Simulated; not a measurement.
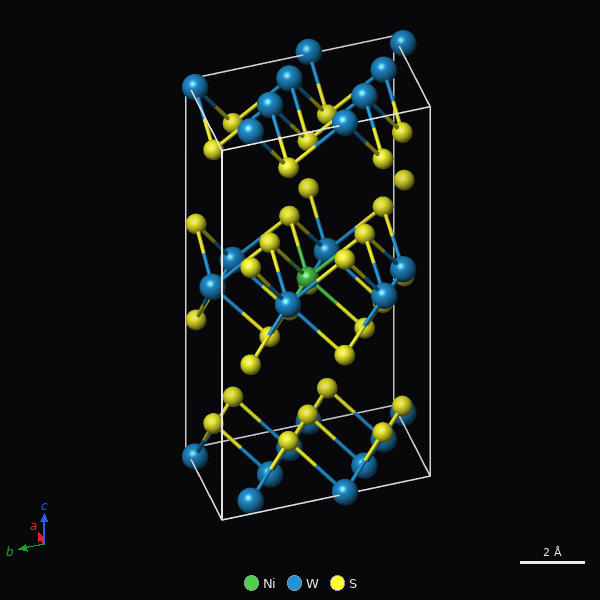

Crystal structure, ball-and-stick style, seen from a general direction. The frame is the supercell; atoms at its boundary are shown with their periodic copies. The host is WS2, in a cell of 42 sites, and the cell is neutral.

Name the defect and give its surroundings.

Answer. Nickel on a tungsten site (a substitutional impurity). It is bonded to six S in a trigonal prismatic arrangement at about 2.4 Å. Not all metal-metal contacts are counted.

Method used: DFT PBE+D3(BJ), scalar-relativistic, plane waves, PAW. It ran with a cutoff energy of 420 eV, k-points on a 2×2×2 grid, Gaussian smearing of 0.01 eV, collinear spins.

Does the cell have a net magnetic moment?

Answer. Yes, 4.0 μB in the cell.

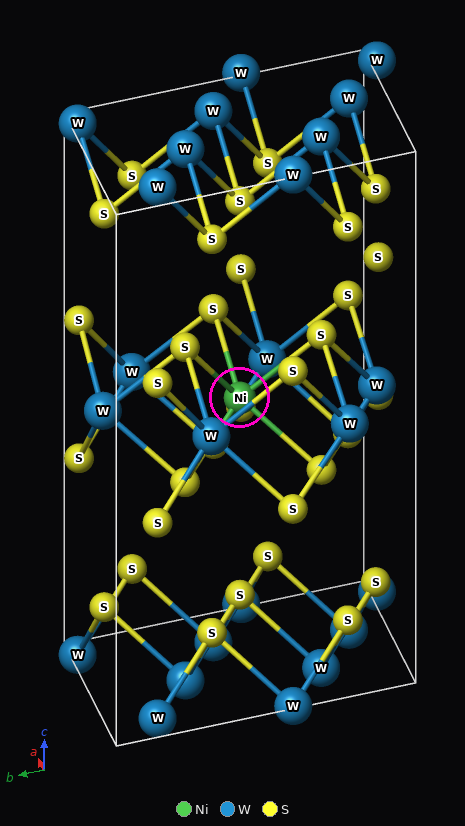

The same cell with a ring at the defect's site.

The atoms were relaxed in the host's cell with DFT PBE+D3(BJ), scalar-relativistic, plane waves, PAW.

Time and hardware: a run of the PBE+D3(BJ) relaxation behind this (42 atoms in its input) took 3.6 min on 4 threads of Arm Neoverse V1, with a peak memory of 3.5 GiB. The machine was shared, and the program was a development build.
